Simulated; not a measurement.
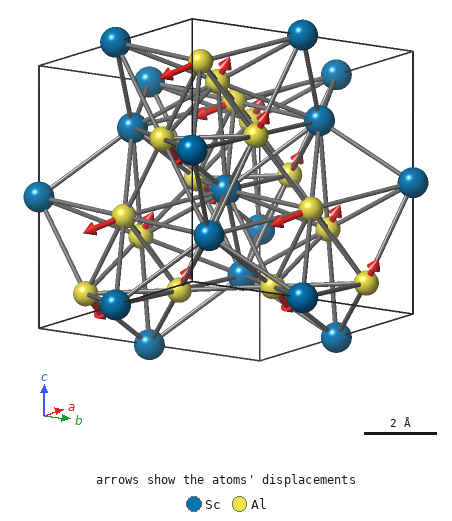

The lowest optical mode of a crystal of ScAl$_{2}$, space group Fd-3m (No. 227), at the zone centre. The red arrows give the relative displacements of the atoms. Style: ball-and-stick. Shown: the conventional cell (4 times the calculation's cell), from a free direction. Lengths and directions refer to the drawn axes.

All numbers below come from an electronic-structure code, DFT PBEsol, scalar-relativistic, plane waves, PAW. (plane-wave cutoff 420 eV; k-point mesh 8 × 8 × 8; occupations fermi dirac; smearing width 0.15 eV; no spin polarisation)

The frequencies depend somewhat on the k-mesh and the smearing.

Is the structure stable against all modes at this point?

Answer. Yes: this softest mode has a real frequency, and so have all others here. That speaks for this wave vector alone: the rest of the zone isn't judged here. This is the T₂u mode (triply degenerate; one member of the set is drawn) at 159 cm⁻¹, the lowest optical level, silent by symmetry (neither infrared- nor Raman-active). The Sc atoms stay at rest; atoms of one kind move against one another, with no net shift of their sublattice.

The PBEsol phonon run behind this needed 39 s on 2 threads of Intel Xeon Platinum 8488C (Sapphire Rapids), with a peak memory of 1.7 GiB. The command was `dft run input.yaml --threads 2 --pin off --max-ram 6144MiB --backend cpu --events-out ev --progress --plain --runs-dir out`. The host was shared, so the time is rough. The program was a development build.
